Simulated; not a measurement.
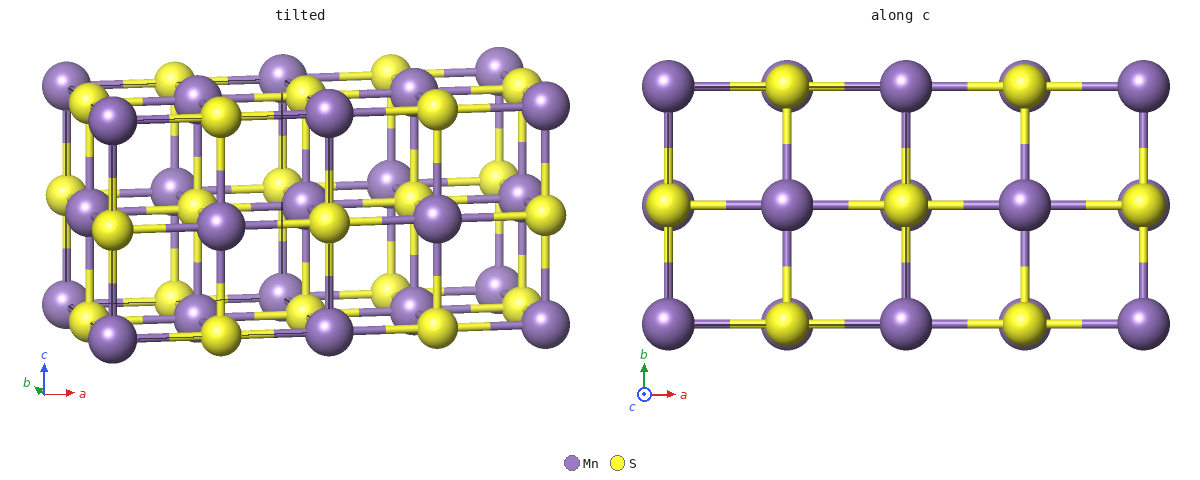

A ball-and-stick rendering, viewed slightly off an axis and along the c axis. The solid frame is a single conventional unit cell within a 2×1×1 block.

- This is MnS.
- The lattice is face-centred cubic and the space group Fm-3m (No. 225).
- Its structure type: rock salt (NaCl type).
- The cell has 8 atoms, namely 4 Mn, 4 S.
- Mn bonds to six S in an octahedral arrangement. The coordination shell of S holds six Mn in an octahedral arrangement.
- The bonds build a three-dimensional framework.

The cell started as a structure as deposited in the Crystallography Open Database. Earlier steps of the study may have refined or changed the cell and positions. It was set up as input for a calculation with the program.

The run behind this (2 atoms in its input) lasted 13 s of wall time on 2 threads of Arm Neoverse V1, with a peak memory of 0.25 GiB. The host was shared, and the program was a development build.
